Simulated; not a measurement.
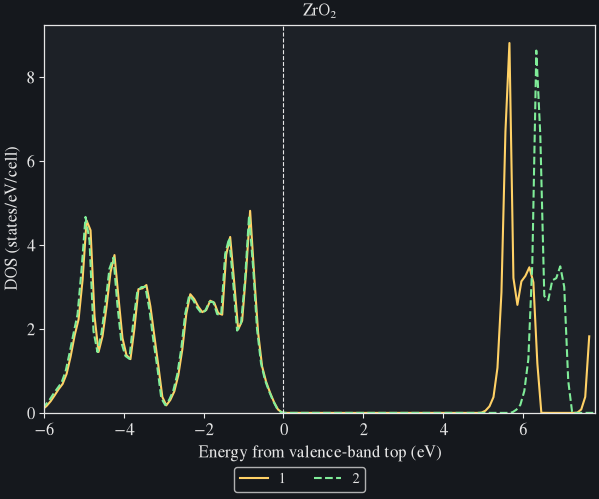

Total densities of states of ZrO₂, space group Fm-3m, 3 atoms in the cell, by two methods on the same cell. Each is counted from its own valence-band top.

Which curve is which? The methods: PBE0, HSE06.

Answer. 1 is HSE06; 2 is PBE0. HSE06 gives a gap of 4.93 eV and PBE0 gives a gap of 5.68 eV.

Settings. HSE06: DFT HSE06, scalar-relativistic, plane waves, PAW, no spin polarisation, 6×6×6 k mesh, 420 eV cutoff. PBE0: DFT PBE0, scalar-relativistic, plane waves, PAW, no spin polarisation, 6×6×6 k mesh, 420 eV cutoff, Gaussian smearing of 0.02 eV.

Time and hardware: of two timed runs behind this, the shorter took 5.7 min of wall time and the longer 6.2 min, on 2 threads of Intel Xeon at 2.5 GHz (Skylake/Cascade Lake). Shared hosts; development build.
